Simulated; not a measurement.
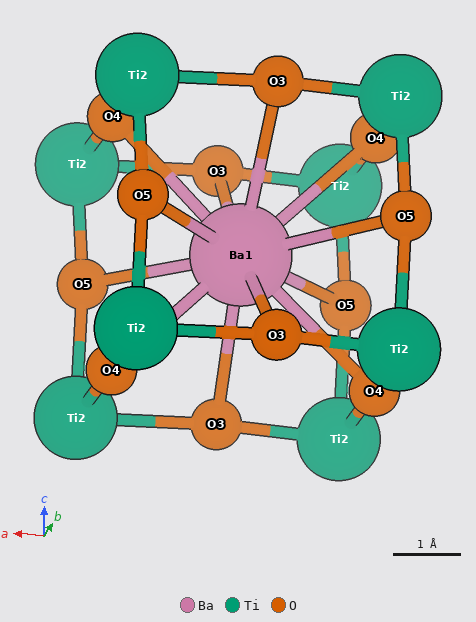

Fig. 1: The input geometry of run A (ball-and-stick view of the cell of the calculation, seen at an oblique angle; atoms are numbered from 1 in the order of the input).

**BaTiO₃: a changed input and its effect**

System: BaTiO₃ (5 atoms in the cell).
Method of run A: DFT, PBE, plane waves, PAW, Ueff = 5 eV on Ti d, no spin polarisation.

The structure derives from an entry of the Crystallography Open Database. Text and figures count atoms from 1; the logs count them from 0 in places.

### The input, run A
```yaml
crystal:
  lattice:
    - [4.0604426359, 0.0109507361, -0.0106600745]
    - [0.0109507361, 4.0620321359, -0.0107951757]
    - [-0.0106600745, -0.0107951757, 4.0584120744]
  atoms:
    - { symbol: Ba, position: [0.5092329497, 0.5093340595, 0.4909053792] }
    - { symbol: Ti, position: [0.0235039367, 0.0236820677, -0.02325631] }
    - { symbol: O, position: [0.4820020157, -0.0073869943, 0.0073174348] }
    - { symbol: O, position: [-0.0073018451, 0.4818348402, 0.0072591301] }
    - { symbol: O, position: [-0.0074370571, -0.0074639731, 0.5177743658] }
basis:
  ecutwfc: 420
kpoints:
  mp_grid: { grid: [6, 6, 6] }
hamiltonian:
  xc: pbe
  hubbard: { sites: [{ species: Ti, l: d, u_eff: 5.0 }], double_counting: fll }
scf:
  occupations: { method: gaussian, width: 0.05 }
output:
  forces: true
  eigenvalues: true
  stress: true
```

Launched with:
```bash
dft run input.yaml --threads 1 --pin off --max-ram 2560MiB --backend cpu --events-out ev --progress --plain --runs-dir out
```

Hardware: 1 thread of Intel Xeon @ 2.50GHz (Skylake/Cascade Lake), 32 GiB of memory available, shared host.

### Output, shortened to warnings, some set-up lines, iterations and results (run A)
```
Basis set: ecut = 420 eV, 1333 PW (Γ), exchange–correlation on 60×60×60 points (8 copies of the dense FFT grid, shifted against one another)
Symmetry: 1 space group operations
k-points: 112 of 216 (time reversal used)
Initial density: superposition of atomic densities (chi_scale 0.1, normalization cell, long waves kept (reshape's long-wave potential 0.00 eV rms))
[...]
SCF iter   1: F=—  HF=-10156.014759 eV  |F-HF|=—  |Δ(HF+E_count)|=         —  Δρ=6.01e-2  dr2=3.47e0  ethr=3.10e-3  ⟨swp⟩=7.3  Hψ=15347  notcnv=0
SCF iter   2: F=—  HF=-10155.359220 eV  |F-HF|=—  |Δ(HF+E_count)|=   6.56e-1  Δρ=3.25e-2  dr2=6.62e-1  ethr=3.10e-3  ⟨swp⟩=3.0  Hψ=6969  notcnv=0  defer=112
SCF iter   3: F=—  HF=-10155.284715 eV  |F-HF|=—  |Δ(HF+E_count)|=   7.45e-2  Δρ=1.49e-2  dr2=1.94e-1  ethr=1.66e-3  ⟨swp⟩=2.5  Hψ=4328  notcnv=0  defer=112
SCF iter   4: F=—  HF=-10155.272457 eV  |F-HF|=—  |Δ(HF+E_count)|=   1.23e-2  Δρ=7.07e-3  dr2=3.05e-2  ethr=4.84e-4  ⟨swp⟩=3.2  Hψ=5001  notcnv=0  defer=112
SCF iter   5: F=—  HF=-10155.273014 eV  |F-HF|=—  |Δ(HF+E_count)|=   5.57e-4  Δρ=1.62e-3  dr2=1.65e-3  ethr=7.63e-5  ⟨swp⟩=2.1  Hψ=4989  notcnv=0  defer=112
SCF iter   6: F=—  HF=-10155.273682 eV  |F-HF|=—  |Δ(HF+E_count)|=   6.68e-4  Δρ=3.48e-4  dr2=6.23e-5  ethr=4.12e-6  ⟨swp⟩=2.1  Hψ=4580  notcnv=0  defer=112
SCF iter   7: F=—  HF=-10155.273746 eV  |F-HF|=—  |Δ(HF+E_count)|=   6.33e-5  Δρ=6.43e-5  dr2=2.55e-6  ethr=1.56e-7  ⟨swp⟩=2.0  Hψ=4298  notcnv=0  defer=112
SCF iter   8: F=—  HF=-10155.273749 eV  |F-HF|=—  |Δ(HF+E_count)|=   2.83e-6  Δρ=5.97e-5  dr2=1.98e-6  ethr=6.38e-9  ⟨swp⟩=2.0  Hψ=4694  notcnv=0  defer=112
SCF iter   9: F=-10155.273748 eV  HF=-10155.273748 eV  |F-HF|=2.63e-8  |Δ(HF+E_count)|=   3.58e-7  Δρ=8.53e-6  dr2=4.85e-8  ethr=2.50e-10  ⟨swp⟩=11.3  Hψ=16770  notcnv=0
SCF 1 converged in 9 iterations: F = -10155.273748 eV  dr2 = 4.85e-8
SCF converged after 9 iterations
Free energy (F): -10155.273748 eV
Harris-Foulkes:  -10155.273748 eV  (|F-HF|=2.63e-8)
Internal energy: -10155.273748 eV  (E = F + TS)
E sigma→0 (E₀):  -10155.273748 eV
Fermi energy:    11.396014 eV
--- Per-component energies (eV) ---
  E_band       = -165.965780
  E_kinetic    = 968.663966
  E_local      = -2174.850430  (includes V_loc(G=0)·N_el)
  E_nonlocal   = 202.132425
  E_hartree    = 844.418344
  E_xc         = -491.276876
  E_vxc        = -545.792628  (∫ρ·V_xc dr)
  E_hubbard    = 4.183488  (on-site DFT+U / exact-exchange correction)
  E_vhub       = 2.928532  (the Hubbard potential's part of the band-sum identity)
  E_paw        = -6743.847503  (= ΣΔE_a)
  E_vpaw       = -307.889831  (= ΣTr[D̂ρ^β])
  E_aug_tail   = 0.007421  (compensation charges beyond the density's cutoff)
  E_ewald      = -2764.704583
  E_smearing   = -0.000000  (= −TS)
  E_closure    = 0.000000  (closes the sum)
  Σ components = -10155.273748   (vs F -10155.273748, Δ=0.00e0)
--- Forces (eV/Å), atoms counted from 1 ---
  atom   1  Ba     0.02003436     0.02011103    -0.01991751
  atom   2  Ti    -0.34217852    -0.34371904     0.33935759
  atom   3  O      0.29797496     0.01190277    -0.01200490
  atom   4  O      0.01192355     0.29961401    -0.01189134
  atom   5  O      0.01221173     0.01207350    -0.29549923
  max |Σ_I F_I| component: 4.46e-5 eV/Å
--- Stress (GPa, compression-positive) ---
        1.656585      -0.082501       0.078649
       -0.082501       1.650693       0.080966
        0.078649       0.080965       1.659540
  P = ⅓ Tr σ = 1.6556 GPa (16.556 kbar)
Occupation matrices written to [file]
```

For run B the input was changed thus:
```diff
-    - [4.0604426359, 0.0109507361, -0.0106600745]
-    - [0.0109507361, 4.0620321359, -0.0107951757]
-    - [-0.0106600745, -0.0107951757, 4.0584120744]
+    - [4.0192501412, 0.0, 0.0]
+    - [0.0, 4.0192501412, 0.0]
+    - [0.0, 0.0, 4.0192501412]
-    - { symbol: Ba, position: [0.5092329497, 0.5093340595, 0.4909053792] }
-    - { symbol: Ti, position: [0.0235039367, 0.0236820677, -0.02325631] }
-    - { symbol: O, position: [0.4820020157, -0.0073869943, 0.0073174348] }
-    - { symbol: O, position: [-0.0073018451, 0.4818348402, 0.0072591301] }
-    - { symbol: O, position: [-0.0074370571, -0.0074639731, 0.5177743658] }
+    - { symbol: Ba, position: [0.4683985665, 0.4930781132, 0.534848615] }
+    - { symbol: Ti, position: [0.0340889575, 0.0465359233, -0.0305286557] }
+    - { symbol: O, position: [0.503955881, -0.003121678, 0.00050799] }
+    - { symbol: O, position: [-0.0023767264, 0.4776685783, 0.0126220923] }
+    - { symbol: O, position: [-0.0040666787, -0.0141609368, 0.4825499584] }
-  hubbard: { sites: [{ species: Ti, l: d, u_eff: 5.0 }], double_counting: fll }
```

How does run B compare with run A?

The total energies belong to different models, so their difference says nothing on which is more stable or more accurate. The gap on the mesh goes from 3.10 to 2.31 eV. The pressure goes from 1.66 to 6.39 GPa. The largest force goes from 0.592 to 2.592 eV/Å. The volume per atom goes from 13.39 to 12.99 Å³. The SCF takes 6 iterations against 9. The plane waves at Γ go from 1333 to 1309. On the same kind of shared host run B took about 0.5 times as long. The two runs start from different initial densities, which also moves the count.

### Output, shortened to warnings, some set-up lines, iterations and results (run B)
```
Basis set: ecut = 420 eV, 1309 PW (Γ), exchange–correlation on 54×54×54 points (8 copies of the dense FFT grid, shifted against one another)
Symmetry: 1 space group operations
k-points: 112 of 216 (time reversal used)
Initial density: superposition of atomic densities (neutral atoms: chi_scale 0, normalization atom), corrected by the library's trained network
[...]
SCF iter   1: F=—  HF=-10159.118705 eV  |F-HF|=—  |Δ(HF+E_count)|=         —  Δρ=1.53e-3  dr2=6.27e-4  ethr=1.77e-3  ⟨swp⟩=6.1  Hψ=14062  notcnv=0
SCF iter   2: F=—  HF=-10159.119200 eV  |F-HF|=—  |Δ(HF+E_count)|=   4.94e-4  Δρ=7.82e-4  dr2=1.78e-4  ethr=1.57e-6  ⟨swp⟩=2.0  Hψ=5927  notcnv=0
SCF iter   3: F=—  HF=-10159.119447 eV  |F-HF|=—  |Δ(HF+E_count)|=   2.48e-4  Δρ=1.73e-4  dr2=1.63e-5  ethr=4.45e-7  ⟨swp⟩=2.1  Hψ=4068  notcnv=0
SCF iter   4: F=—  HF=-10159.119195 eV  |F-HF|=—  |Δ(HF+E_count)|=   2.52e-4  Δρ=5.18e-5  dr2=2.11e-6  ethr=4.08e-8  ⟨swp⟩=2.0  Hψ=4928  notcnv=0
SCF iter   5: F=—  HF=-10159.119195 eV  |F-HF|=—  |Δ(HF+E_count)|=   3.03e-7  Δρ=1.50e-5  dr2=1.79e-7  ethr=5.27e-9  ⟨swp⟩=2.5  Hψ=4587  notcnv=0
SCF iter   6: F=-10159.119195 eV  HF=-10159.119195 eV  |F-HF|=1.24e-9  |Δ(HF+E_count)|=   3.64e-8  Δρ=4.41e-6  dr2=9.47e-9  ethr=2.50e-10  ⟨swp⟩=5.0  Hψ=10535  notcnv=0
SCF 1 converged in 6 iterations: F = -10159.119195 eV  dr2 = 9.47e-9
SCF converged after 6 iterations
Free energy (F): -10159.119195 eV
Harris-Foulkes:  -10159.119195 eV  (|F-HF|=1.24e-9)
Internal energy: -10159.119195 eV  (E = F + TS)
E sigma→0 (E₀):  -10159.119195 eV
Fermi energy:    11.378523 eV
--- Per-component energies (eV) ---
  E_band       = -146.261580
  E_kinetic    = 972.658349
  E_local      = -2156.203663  (includes V_loc(G=0)·N_el)
  E_nonlocal   = 204.509472
  E_hartree    = 844.798566
  E_xc         = -491.865430
  E_vxc        = -546.644722  (∫ρ·V_xc dr)
  E_paw        = -6745.356828  (= ΣΔE_a)
  E_vpaw       = -310.186926  (= ΣTr[D̂ρ^β])
  E_aug_tail   = 0.007399  (compensation charges beyond the density's cutoff)
  E_ewald      = -2787.667061
  E_smearing   = -0.000000  (= −TS)
  E_closure    = 0.000000  (closes the sum)
  Σ components = -10159.119195   (vs F -10159.119195, Δ=0.00e0)
--- Forces (eV/Å), atoms counted from 1 ---
  atom   1  Ba     1.30795708     0.78258854    -1.39877909
  atom   2  Ti    -0.97105338    -2.17125776     1.02916714
  atom   3  O     -0.63711591     0.02268301    -0.34514881
  atom   4  O      0.07489312     1.10935233    -0.44612704
  atom   5  O      0.22528773     0.25663649     1.16090610
  max |Σ_I F_I| component: 3.14e-5 eV/Å
--- Stress (GPa, compression-positive) ---
        4.184854       1.510373      -2.330010
        1.510374      12.865944      -1.986385
       -2.330009      -1.986384       2.112007
  P = ⅓ Tr σ = 6.3876 GPa (63.876 kbar)
```

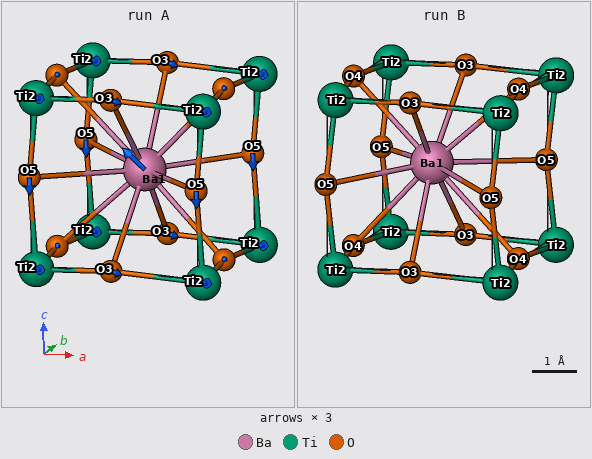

Fig. 2: The two input geometries at one scale (ball-and-stick view of the cell of the calculation, seen slightly off an axis). The blue arrows on the first give the shifts of the atoms relative to the cell, with their mean removed, magnified 3 times. The largest move relative to the cell is that of Ba1, 0.25 Å. Largest moves by element: Ba 0.25 Å, O 0.14 Å, Ti 0.11 Å. (The mean shift of all atoms is removed.) The drawn cell changes as follows: a 4.060 → 4.019 Å (−1.0 %), b 4.062 → 4.019 Å (−1.1 %), c 4.058 → 4.019 Å (−1.0 %), α 90.3° → 90.0°, β 90.3° → 90.0°, γ 89.7° → 90.0°; the volume changes by −3.0 %. Among the contacts that change: Ba1–O4 2.976 → 2.697 Å, Ba1–O3 2.977 → 2.739 Å, Ba1–O5 2.979 → 2.794 Å, Ti2–O5 2.204 → 2.082 Å.

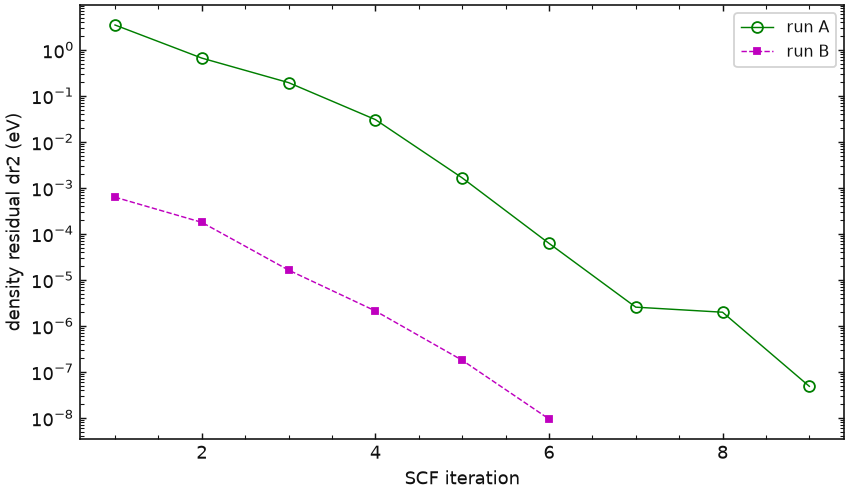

Fig. 3: Convergence of the two runs: density residual dr2 against the SCF iteration. Run A takes 9 iterations in all, and run B takes 6.

### The two runs side by side

| quantity | run A | run B |
| --- | --- | --- |
| outcome | converged | converged |
| free energy per atom (eV) | −2031.0547 | −2031.8238 |
| gap on the mesh (eV) | 3.10 | 2.31 |
| pressure (GPa) | 1.66 | 6.39 |
| volume per atom (Å³) | 13.39 | 12.99 |
| largest force (eV/Å) | 0.592 | 2.592 |
| SCF iterations | 9 | 6 |
| irreducible k-points | 112 | 112 |
| plane waves at Γ | 1333 | 1309 |
| wall time (shared host) | 29 s | 15 s |
